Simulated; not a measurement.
# LiPtF6: one candidate structure

Aim: relax LiPtF6 from this start, structure listed in a database for this formula (R-3, No. 148), and see where it ends.

Computed with an electronic-structure code (DFT PBE, scalar-relativistic, plane waves, PAW, unless a step's input says otherwise).

3 further runs of the same task are left out: 3 set aside as unsound or not needed.

### 1 Starting point

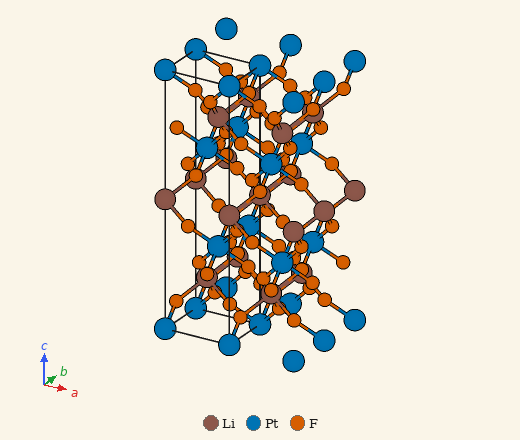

The starting structure, seen slightly off an axis (lithium brown, platinum blue, fluorine orange). 2×2×1 cells are drawn. Atoms on the faces are drawn again on the opposite ones. The cell drawn here is the conventional one.

Structure file:

```
CELL_PARAMETERS angstrom
2.46002 1.42029 4.49936
-2.46002 1.42029 4.49936
0.00000 -2.84058 4.49936
ATOMIC_POSITIONS crystal
Li 0.50000 0.50000 0.50000
Pt 0.00000 0.00000 0.00000
F 0.38762 0.10052 0.75842
F 0.75842 0.38762 0.10052
F 0.10052 0.75842 0.38762
F 0.61238 0.89948 0.24158
F 0.24158 0.61238 0.89948
F 0.89948 0.24158 0.61238
```

### 2 A first look at the start

The input, input.yaml:

```yaml
crystal:
  lattice:
    - [2.4600153177, 1.4202905059, 4.4993578385]
    - [-2.4600153177, 1.4202905059, 4.4993578385]
    - [0.0, -2.8405810118, 4.4993578385]
  atoms:
    - { symbol: Li, position: [0.5, 0.5, 0.5] }
    - { symbol: Pt, position: [0.0, 0.0, 0.0] }
    - { symbol: F, position: [0.38761619, 0.1005187, 0.75841737] }
    - { symbol: F, position: [0.75841737, 0.38761619, 0.1005187] }
    - { symbol: F, position: [0.1005187, 0.75841737, 0.38761619] }
    - { symbol: F, position: [0.61238381, 0.8994813, 0.24158263] }
    - { symbol: F, position: [0.24158263, 0.61238381, 0.8994813] }
    - { symbol: F, position: [0.8994813, 0.24158263, 0.61238381] }
basis:
  ecutwfc: 420
kpoints:
  mp_grid: { grid: [6, 6, 6] }
hamiltonian:
  xc: pbe
scf:
  occupations: { method: gaussian, width: 0.1 }
  lower_state_search: "off"
output:
  forces: true
  stress: true
  eigenvalues: true
```

Command:

```sh
$ dft run input.yaml --threads 1 --pin off --max-ram 2560MiB --backend cpu --events-out ev --progress --plain --runs-dir out
```

The program printed (excerpt; [...] marks lines left out):

```text
Warning: RAYON_NUM_THREADS=1 ignored (pool sized by the plan → 1); use --threads N
[...]
Pseudopotentials: kind: paw
Pseudopotential: Li, paw, valence charge 3, recommended cutoff 420 eV (normal), Li.paw
Pseudopotential: Pt, paw, valence charge 18, recommended cutoff 420 eV (normal), Pt.paw
Pseudopotential: F, paw, valence charge 7, recommended cutoff 420 eV (normal), F.paw
Functional definition: PBE
[...]
Crystal: 8 atoms, lattice volume = 94.323 Å³
Basis set: ecut = 420 eV, 1857 PW (Γ), exchange–correlation on 72×72×72 points (8 copies of the dense FFT grid, shifted against one another)
Bands: 40, of which v1, the nominal top of the filled ones, is band 32 counted from 1 (31 counted from 0)
Symmetry: 6 space group operations
[...]
Entropy (-TS):   -0.050596 eV (-6.325 meV/atom)
Fermi energy:    3.190749 eV
[...]
--- Forces (eV/Å), atoms counted from 1 ---
  atom   1  Li     0.00000000     0.00000000     0.00000000
  atom   2  Pt    -0.00000000     0.00000000    -0.00000000
  atom   3  F      0.09716245     0.08272825     0.03958234
  atom   4  F     -0.12022599     0.04278103     0.03958234
  atom   5  F      0.02306354    -0.12550927     0.03958234
  atom   6  F     -0.09716245    -0.08272825    -0.03958234
  atom   7  F      0.12022599    -0.04278103    -0.03958234
  atom   8  F     -0.02306354     0.12550927    -0.03958234
[...]
--- Stress (GPa, compression-positive) ---
        4.530585       0.000002      -0.000000
       -0.000002       4.530585      -0.000000
       -0.000000      -0.000000       4.122478
  P = ⅓ Tr σ = 4.3945 GPa (43.945 kbar)
--- Band table (eV; the first three rows and the last of 40) ---
[...]
```

Wall time 9 s (1 thread of Arm Neoverse V1, shared host); peak memory 0.41 GiB.

The probe gives pressure 4.4 GPa, largest force 0.13 eV/Å, gap on this mesh none (metal). Stress or forces are large, so a loose relaxation on a coarse mesh comes first.

### 3 Coarse relaxation

input.yaml: that of step 2 with these lines changed.

```diff
@@ -7,3 +7,3 @@
     - { symbol: Li, position: [0.5, 0.5, 0.5] }
-    - { symbol: Pt, position: [0.0, 0.0, 0.0] }
+    - { symbol: Pt, position: [0.0, 0.0, 0.0], spin: 0.38 }
     - { symbol: F, position: [0.38761619, 0.1005187, 0.75841737] }
@@ -27 +27,9 @@
   eigenvalues: true
+  populations: true
+magnetization:
+  spin_polarized: true
+relax:
+  adjacent_minimum: "off"
+  f_tol: 0.04
+  max_steps: 70
+  cell: { stress_tol: 0.4 }
```

Command:

```sh
$ dft run input.yaml --threads 1 --pin off --max-ram 2560MiB --backend cpu --events-out ev --progress --plain --runs-dir out
```

The program printed:

```text
Warning: RAYON_NUM_THREADS=1 ignored (pool sized by the plan → 1); use --threads N
Engine: dft, aarch64-unknown-linux-gnu
[... 5 set-up lines as earlier in the session ...]
  parameter kappa = 0.804
  parameter beta = 0.06672455060314922
  exchange = pbe_x(kappa = kappa, mu = beta*pi^2/3)
  correlation = pbe_c(beta = beta)
Crystal: 8 atoms, lattice volume = 94.323 Å³
Basis set: ecut = 420 eV, 1857 PW (Γ), exchange–correlation on 72×72×72 points (8 copies of the dense FFT grid, shifted against one another)
Bands: 40, of which v1, the nominal top of the filled ones, is band 32 counted from 1 (31 counted from 0)
[... 1 set-up line as earlier in the session ...]
Space group: R-3 (ITA 148), of the structure as read, at distance tolerance 4.6e-5 Å
Magnetic group: BNS 148.17 (UNI 1247), of the structure as read, at distance tolerance 4.6e-5 Å
k-points: 40 of 216
Non-local potential: Li, projectors of the file, l = 0: 3, l = 1: 2, l = 2: 1
Non-local potential: Pt, projectors of the file, l = 0: 3, l = 1: 2, l = 2: 2, l = 3: 1
Non-local potential: F, projectors of the file, l = 0: 2, l = 1: 2, l = 2: 1
PAW form: soft (Blöchl's): semilocal exchange-correlation on the pseudo side does not see the compensation charge
PAW one-centre angular grid: Li, 110 points (default); XC on 64 Gauss nodes
PAW one-centre angular grid: Pt, 590 points (default); XC on 64 Gauss nodes
PAW one-centre angular grid: F, 110 points (default); XC on 64 Gauss nodes
Initial density: superposition of atomic densities (chi_scale 0.1, normalization cell, long waves kept (reshape's long-wave potential 0.12 eV rms))
Starting moments: Σ|m| = 0.38 μB on 1 of 8 sites
Initial wavefunctions: pseudopotential atomic-orbital guess
Functional: x = pbe(κ = 0.804, μ = 0.2195149727645171), c = pbe(β = 0.06672455060314922)
SCF iter   1: F=—  HF=-17576.274181 eV  |F-HF|=—  |Δ(HF+E_count)|=         —  Δρ=5.93e-2 (↑5.18e-2 ↓5.93e-2)  dr2=6.71e0  dr2_m=5.03e-2  M=0.251 μB ∫|m|=0.259 μB  β_m=0.30  ethr=3.10e-3  ⟨swp⟩=5.8  Hψ=12672  notcnv=0  defer=24
preconditioner: auto → Kerker (q_TF=auto, 2.551 Å⁻¹)  [metal: Δε(μ)=0.016 eV  Ē_g=16.761 eV  σ=0.100 eV  W_gap=0.09  n_scr=20 (ndim 8)  ℏωp=27.8 eV  f_vac=0.070  D(μ)=7.28/eV (n_scr^D=70)]
spin=Collinear: Kerker preconditioning applied to the charge; magnetization (m = ρ↑ − ρ↓) channel mixes plain (no charge-response kernel on spin).
SCF iter   2: F=—  HF=-17575.152749 eV  |F-HF|=—  |Δ(HF+E_count)|=    1.12e0  Δρ=3.23e-2 (↑3.21e-2 ↓3.23e-2)  dr2=1.42e0  dr2_m=2.00e-2  M=0.374 μB ∫|m|=0.378 μB  β_m=0.30  ethr=3.10e-3  ⟨swp⟩=2.4  Hψ=5076  notcnv=0  defer=228
SCF iter   3: F=—  HF=-17574.955095 eV  |F-HF|=—  |Δ(HF+E_count)|=   1.98e-1  Δρ=1.84e-2 (↑1.84e-2 ↓1.39e-2)  dr2=3.47e-1  dr2_m=1.32e-2  M=0.498 μB ∫|m|=0.502 μB  β_m=0.30  ethr=2.25e-3  ⟨swp⟩=2.0  Hψ=3726  notcnv=0  defer=228
SCF iter   4: F=—  HF=-17574.954207 eV  |F-HF|=—  |Δ(HF+E_count)|=   8.88e-4  Δρ=6.26e-3 (↑4.72e-3 ↓6.26e-3)  dr2=7.28e-2  dr2_m=1.14e-2  M=0.566 μB ∫|m|=0.569 μB  β_m=1.00  ethr=5.51e-4  ⟨swp⟩=2.0  Hψ=6706  notcnv=0  defer=232
SCF iter   5: F=—  HF=-17574.950202 eV  |F-HF|=—  |Δ(HF+E_count)|=   4.01e-3  Δρ=4.49e-3 (↑2.96e-3 ↓4.49e-3)  dr2=3.00e-2  dr2_m=8.06e-3  M=0.744 μB ∫|m|=0.751 μB  β_m=1.00  ethr=1.16e-4  ⟨swp⟩=1.4  Hψ=3009  notcnv=0  defer=232
SCF iter   6: F=—  HF=-17574.948376 eV  |F-HF|=—  |Δ(HF+E_count)|=   1.83e-3  Δρ=3.16e-3 (↑3.04e-3 ↓3.16e-3)  dr2=9.07e-3  dr2_m=4.67e-3  M=0.876 μB ∫|m|=0.886 μB  β_m=1.00  ethr=4.76e-5  ⟨swp⟩=2.0  Hψ=5590  notcnv=0  defer=232
SCF iter   7: F=—  HF=-17574.953471 eV  |F-HF|=—  |Δ(HF+E_count)|=   5.10e-3  Δρ=1.48e-3 (↑1.43e-3 ↓1.48e-3)  dr2=8.78e-4  dr2_m=1.60e-3  M=0.949 μB ∫|m|=0.962 μB  β_m=1.00  ethr=1.44e-5  ⟨swp⟩=2.0  Hψ=5603  notcnv=0  defer=232
SCF iter   8: F=—  HF=-17574.956226 eV  |F-HF|=—  |Δ(HF+E_count)|=   2.75e-3  Δρ=6.76e-4 (↑6.63e-4 ↓6.76e-4)  dr2=3.09e-4  dr2_m=2.66e-4  M=0.974 μB ∫|m|=0.990 μB  β_m=1.00  ethr=1.39e-6  ⟨swp⟩=2.0  Hψ=4777  notcnv=0  defer=232
SCF iter   9: F=—  HF=-17574.958653 eV  |F-HF|=—  |Δ(HF+E_count)|=   2.43e-3  Δρ=3.23e-4 (↑2.61e-4 ↓3.23e-4)  dr2=8.75e-5  dr2_m=4.61e-5  M=0.983 μB ∫|m|=1.001 μB  β_m=0.30  ethr=4.91e-7  ⟨swp⟩=2.0  Hψ=5500  notcnv=0  defer=232
Mixer restart at iter 9: flushing history
spin-set hold released at iteration 9 (site moments contracting): the magnetisation degrees of freedom join the quasi-Newton model from the next iteration; the mixer history was flushed
SCF iter  10: F=—  HF=-17574.960061 eV  |F-HF|=—  |Δ(HF+E_count)|=   1.41e-3  Δρ=2.98e-4 (↑2.71e-4 ↓2.98e-4)  dr2=3.07e-5  dr2_m=5.87e-5  M=0.986 μB ∫|m|=1.004 μB  β_m=0.65  ethr=1.39e-7  ⟨swp⟩=2.0  Hψ=4840  notcnv=0  defer=232
SCF iter  11: F=—  HF=-17574.961602 eV  |F-HF|=—  |Δ(HF+E_count)|=   1.54e-3  Δρ=2.20e-4 (↑9.02e-5 ↓2.20e-4)  dr2=2.96e-5  dr2_m=1.48e-5  M=0.992 μB ∫|m|=1.013 μB  β_m=0.67  ethr=4.87e-8  ⟨swp⟩=2.0  Hψ=5528  notcnv=0  defer=232
SCF iter  12: F=—  HF=-17574.961586 eV  |F-HF|=—  |Δ(HF+E_count)|=   1.56e-5  Δρ=6.98e-5 (↑6.98e-5 ↓5.95e-5)  dr2=4.12e-6  dr2_m=2.57e-6  M=0.993 μB ∫|m|=1.014 μB  β_m=0.77  ethr=4.70e-8  ⟨swp⟩=2.0  Hψ=4516  notcnv=0  defer=232
SCF iter  13: F=—  HF=-17574.961588 eV  |F-HF|=—  |Δ(HF+E_count)|=   2.28e-6  Δρ=2.27e-5 (↑2.27e-5 ↓2.22e-5)  dr2=7.29e-7  dr2_m=3.45e-7  M=0.993 μB ∫|m|=1.014 μB  β_m=0.89  ethr=6.55e-9  ⟨swp⟩=2.4  Hψ=5346  notcnv=0  defer=232
SCF iter  14: F=—  HF=-17574.961589 eV  |F-HF|=—  |Δ(HF+E_count)|=   4.74e-7  Δρ=4.96e-6 (↑4.96e-6 ↓4.19e-6)  dr2=1.49e-7  dr2_m=2.23e-9  M=0.993 μB ∫|m|=1.014 μB  β_m=0.94  ethr=1.16e-9  ⟨swp⟩=2.9  Hψ=5509  notcnv=0  defer=232
iter 15 did not close the SCF: its close was put off for a magnetic moment that had not settled (scf_convergence_deferred on its scf_iter line)
SCF iter  15: F=-17574.961589 eV  HF=-17574.961589 eV  |F-HF|=1.21e-9  |Δ(HF+E_count)|=   3.70e-8  Δρ=1.59e-6 (↑1.59e-6 ↓1.53e-6)  dr2=1.37e-8  dr2_m=7.93e-10  M=0.993 μB ∫|m|=1.014 μB  β_m=0.97  ethr=1.59e-10  ⟨swp⟩=9.5  Hψ=11623  notcnv=0
iter 16 did not close the SCF: its close was put off until two iterations running show no level that it waits for move by more than its bar (scf_convergence_deferred on its scf_iter line)
SCF iter  16: F=-17574.961589 eV  HF=-17574.961589 eV  |F-HF|=2.29e-10  |Δ(HF+E_count)|=  5.93e-10  Δρ=4.31e-7 (↑4.31e-7 ↓3.72e-7)  dr2=8.76e-10  dr2_m=1.19e-11  M=0.993 μB ∫|m|=1.014 μB  β_m=0.99  ethr=2.17e-11  ⟨swp⟩=1.6  Hψ=8684  notcnv=0
SCF iter  17: F=-17574.961589 eV  HF=-17574.961589 eV  |F-HF|=4.00e-11  |Δ(HF+E_count)|=  3.09e-10  Δρ=2.58e-7 (↑1.55e-7 ↓2.58e-7)  dr2=1.10e-10  dr2_m=7.56e-12  M=0.993 μB ∫|m|=1.014 μB  ethr=1.39e-12  ⟨swp⟩=1.1  Hψ=8559  notcnv=0
SCF 1 converged in 17 iterations: F = -17574.961589 eV  dr2 = 1.10e-10
relax step   1: F+E_penalty+E_count = -17574.96158890 eV  Δ(F+E_penalty+E_count) = +0.000e0 eV  max|allowed force component| = 1.174e-1 eV/Å  Δτ_max = 0.0000 Å  P = +4.426 GPa  Ω = 94.323 Å³  (17 SCF iters, dr2 threshold 1.00e-7 eV, accepted)
[... from here on, the SCF cycles and remarks between the steps are left out ...]
relax step   2: F+E_penalty+E_count = -17575.00877289 eV  Δ(F+E_penalty+E_count) = -4.718e-2 eV  max|allowed force component| = 7.177e-2 eV/Å  Δτ_max = 0.0460 Å  P = +0.889 GPa  Ω = 99.439 Å³  energy of the carried Pulay correction = -2.401e-2 eV  (8 SCF iters, dr2 threshold 8.00e-7 eV, accepted)
relax step   3: F+E_penalty+E_count = -17575.00847158 eV  Δ(F+E_penalty+E_count) = +3.013e-4 eV  max|allowed force component| = 3.145e-2 eV/Å  Δτ_max = 0.0183 Å  P = +0.010 GPa  Ω = 101.761 Å³  energy of the carried Pulay correction = -3.449e-2 eV  (7 SCF iters, dr2 threshold 8.00e-7 eV, accepted)
relax step   4: F+E_penalty+E_count = -17575.06669077 eV  Δ(F+E_penalty+E_count) = -5.822e-2 eV  max|allowed force component| = 2.997e-2 eV/Å  Δτ_max = 0.0000 Å  P = +1.098 GPa  Ω = 101.761 Å³  stress off target by 1.19e0 GPa  SCF on the basis re-selected at this cell (its energy is not comparable with the rows above)  (7 SCF iters)
relax step   5: F+E_penalty+E_count = -17575.06726847 eV  Δ(F+E_penalty+E_count) = -5.777e-4 eV  max|allowed force component| = 4.174e-3 eV/Å  Δτ_max = 0.0228 Å  P = +0.466 GPa  Ω = 104.533 Å³  energy of the carried Pulay correction = -1.421e-2 eV  (7 SCF iters, dr2 threshold 8.00e-7 eV, accepted)
relax step   6: F+E_penalty+E_count = -17575.05996442 eV  Δ(F+E_penalty+E_count) = +7.304e-3 eV  max|allowed force component| = 1.013e-2 eV/Å  Δτ_max = 0.0298 Å  P = +0.217 GPa  Ω = 106.267 Å³  energy of the carried Pulay correction = -2.479e-2 eV  (7 SCF iters, dr2 threshold 6.46e-7 eV, accepted)
relax step   7: F+E_penalty+E_count = -17575.08757671 eV  Δ(F+E_penalty+E_count) = -2.761e-2 eV  max|allowed force component| = 1.044e-2 eV/Å  Δτ_max = 0.0000 Å  P = +0.391 GPa  Ω = 106.267 Å³  stress off target by 5.12e-1 GPa  SCF on the basis re-selected at this cell (its energy is not comparable with the rows above)  (6 SCF iters)
relax step   8: F+E_penalty+E_count = -17575.08273367 eV  Δ(F+E_penalty+E_count) = +4.843e-3 eV  max|allowed force component| = 2.638e-3 eV/Å  Δτ_max = 0.0181 Å  P = +0.055 GPa  Ω = 107.847 Å³  energy of the carried Pulay correction = -7.451e-3 eV  (7 SCF iters, dr2 threshold 6.55e-7 eV, accepted)
relax step   9: F+E_penalty+E_count = -17575.09040289 eV  Δ(F+E_penalty+E_count) = -7.669e-3 eV  max|allowed force component| = 2.623e-3 eV/Å  Δτ_max = 0.0000 Å  P = +0.096 GPa  Ω = 107.847 Å³  stress off target by 1.54e-1 GPa  SCF on the basis re-selected at this cell (its energy is not comparable with the rows above)  (6 SCF iters)
basis re-selected at this cell: Δ(F+E_penalty+E_count) = -7.669e-3 eV, ΔP = +0.041 GPa vs the last step (what re-selecting the basis moved, of the pressure what is left beyond the Pulay correction that the steps carried, after the strain that the cell walked since its last selection, with what the two solves' SCF thresholds leave and, on support functions, any second-order correction that the steps lacked; it is no measure of the basis error at this ecutwfc). This SCF's stress stands 1.54e-1 GPa from its target on what of the cell is left free (relax.cell.stress_tol is 4.00e-1 GPa) and its largest allowed force component is 2.62e-3 eV/Å (relax.f_tol is 4.00e-2 eV/Å): within both
SCF converged after 6 iterations
Magnetization: 0.9972 μB (31.9986 up, 31.0014 down)
Absolute magnetization: 1.0202 μB (∫|ρ↑−ρ↓|, with the PAW one-centre terms)
Spin contamination: 0.0005 ħ² per cell (⟨S²⟩ above its minimum at these occupations)
Per-site moments (μB) at R_I (Å): [(7.916793097751633e-5, 0.8495310901442015), (0.3569575569230882, 0.7906530585877324), (0.0806763020963215, 0.7906530585877324), (0.08067630209632146, 0.7906530585877324), (0.08067630209632161, 0.7906530585877325), (0.08067630209632157, 0.7906530585877329), (0.08067630209632147, 0.7906530585877329), (0.08067630209632161, 0.7906530585877328)]
Free energy (F): -17575.090403 eV
Harris-Foulkes:  -17575.090403 eV  (|F-HF|=1.02e-10)
Internal energy: -17575.052890 eV  (E = F + TS)
E sigma→0 (E₀):  -17575.071646 eV
Entropy (-TS):   -0.037513 eV (-4.689 meV/atom)
Fermi energy:    1.786647 eV
--- Per-component energies (eV) ---
  E_band       = -891.323316
  E_kinetic    = 1880.586174
  E_local      = -7272.035754  (includes V_loc(G=0)·N_el)
  E_nonlocal   = 605.550888
  E_hartree    = 2753.451252
  E_xc         = -744.688775
  E_vxc        = -921.416900  (∫ρ·V_xc dr)
  E_paw        = -10673.625675  (= ΣΔE_a)
  E_vpaw       = -690.923283  (= ΣTr[D̂ρ^β])
  E_aug_tail   = 0.012152  (compensation charges beyond the density's cutoff)
  E_ewald      = -4124.303153
  E_smearing   = -0.037513  (= −TS)
  E_closure    = -0.000000  (closes the sum)
  Σ components = -17575.090403   (vs F -17575.090403, Δ=0.00e0)
--- Forces (eV/Å), atoms counted from 1 ---
  atom   1  Li     0.00000000     0.00000000    -0.00000000
  atom   2  Pt     0.00000000     0.00000000    -0.00000000
  atom   3  F      0.00021253    -0.00262304    -0.00054610
  atom   4  F      0.00216535     0.00149558    -0.00054610
  atom   5  F     -0.00237789     0.00112746    -0.00054610
  atom   6  F     -0.00021253     0.00262304     0.00054610
  atom   7  F     -0.00216535    -0.00149558     0.00054610
  atom   8  F      0.00237789    -0.00112746     0.00054610
  max |Σ_I F_I| component: 3.04e-18 eV/Å
--- Stress (GPa, compression-positive) ---
        0.153841       0.000000       0.000000
       -0.000000       0.153841       0.000000
        0.000000      -0.000000      -0.020459
  P = ⅓ Tr σ = 0.0957 GPa (0.957 kbar)
--- Band table (eV; the first three rows and the last of 80) ---
  k-point 0 ↑: bands = ["-98.3609", "-52.5525", "-52.4640", "-52.4640", "-40.7137", "-20.5596", "-20.0441", "-20.0441", "-19.7747", "-19.7508", "-19.7508", "-4.7417", "-4.7417", "-4.1170", "-3.7687", "-3.6377", "-3.6377", "-2.4220", "-2.4220", "-2.2009", "-0.8436", "-0.4455", "-0.4455", "-0.3723", "-0.3199", "-0.3062", "-0.3062", "-0.0742", "-0.0742", "1.1356", "1.3133", "1.3133", "4.7747", "4.7747", "8.2947", "13.8921", "14.8314", "14.8449", "15.1488", "15.1488"]
[... 3 lines left out ...]
--- Relaxed structure (6 steps of the walk, 6 accepted, 3 SCFs on fresh bases) ---
  F+E_penalty+E_count = -17575.09040289 eV   max|allowed force component| = 2.623e-3 eV/Å   (the final SCF, on the basis selected at the relaxed cell)
  cell:  # Å, volume = 107.8472 Å³
    - [2.603785077331897, 1.5032960153095019, 4.592065778140373]
    - [-2.603785077331897, 1.5032960153095019, 4.592065778140373]
    - [-8.607932664425339e-19, -3.0065920306190033, 4.592065778140373]
  atoms:
    - { symbol: Li, position: [0.49999999999999994, 0.49999999999999994, 0.49999999999999994] }
    - { symbol: Pt, position: [9.430190966769195e-20, -2.3624547493965553e-19, 8.170151455040123e-20] }
    - { symbol: F, position: [0.3574674495742505, 0.12255870287544385, 0.7613712816393328] }
    - { symbol: F, position: [0.7613712816393328, 0.3574674495742504, 0.12255870287544385] }
    - { symbol: F, position: [0.12255870287544385, 0.7613712816393328, 0.3574674495742505] }
    - { symbol: F, position: [0.6425325504257494, 0.8774412971245561, 0.23862871836066718] }
    - { symbol: F, position: [0.23862871836066712, 0.6425325504257495, 0.877441297124556] }
    - { symbol: F, position: [0.877441297124556, 0.23862871836066718, 0.6425325504257494] }
--- Löwdin populations: 8 sites ---
  site symbol       q [e]    m [muB]
     0     Li      2.2392    -0.0002
     1     Pt     15.8913     0.4359
     2      F      7.4303     0.0925
     3      F      7.4303     0.0925
     4      F      7.4303     0.0925
     5      F      7.4303     0.0925
     6      F      7.4303     0.0925
     7      F      7.4303     0.0925
  spilling = 0.004564 (of n_electrons = 63.000000)
```

It took 3.6 min on 1 thread of Arm Neoverse V1, shared host; peak memory 0.57 GiB.

The steps of the relaxation:

```csv
step,energy from step 1 (eV/cell),largest force component (eV/Å),pressure (GPa),volume (Å³)
1,0.0000,0.1174,4.43,94.32
2,-0.0472,0.0718,0.89,99.44
3,-0.0469,0.0315,0.01,101.76
4,-0.1051,0.0300,1.10,101.76
5,-0.1057,0.0042,0.47,104.53
6,-0.0984,0.0101,0.22,106.27
7,-0.1260,0.0104,0.39,106.27
8,-0.1211,0.0026,0.05,107.85
9,-0.1288,0.0026,0.10,107.85
```

Step 1 is the start. Steps 4, 7, 9 each repeat the geometry before them on a plane-wave basis chosen anew, so the energy can jump there without any move. The walk judges its steps with a correction for the finite basis (Pulay term) that this column leaves out, so accepted steps can climb here and lower ones be refused.

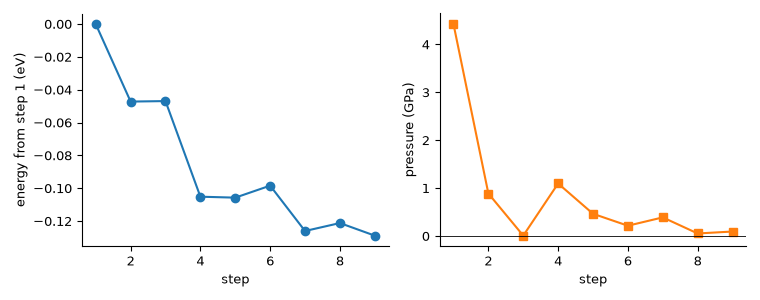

Energy and pressure along the relaxation.

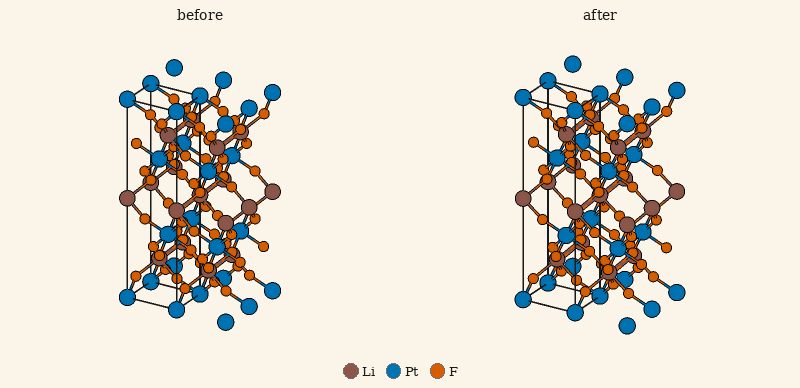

The structure before (left) and after (right) the relaxation, drawn at the same scale.

Lengths and angles in the start's conventional setting:

|  | before | after | change |
| --- | --- | --- | --- |
| a (Å) | 4.920 | 5.208 | +5.8 % |
| b (Å) | 4.920 | 5.208 | +5.8 % |
| c (Å) | 13.498 | 13.776 | +2.1 % |
| volume (Å³/atom) | 11.79 | 13.48 | +14.3 % |
| shortest distance (Å) | 1.906 | 1.917 | +0.6 % |
| space group (0.01 Å) | R-3 | R-3 | same |

The run keeps the 6 symmetry operations of the start, so it could not have lowered the symmetry.

By site:

```
atom  moment in the atom's sphere (μB)  Löwdin electrons
 Li1                              0.00              2.24
 Pt2                              0.36             15.89
  F3                              0.08              7.43
  F4                              0.08              7.43
  F5                              0.08              7.43
  F6                              0.08              7.43
  F7                              0.08              7.43
  F8                              0.08              7.43
```

The Löwdin counts miss 0.29 of the 63 electrons, which the atomic orbitals do not span, so they are no charges.

(Part 1 of 3 ends here.)
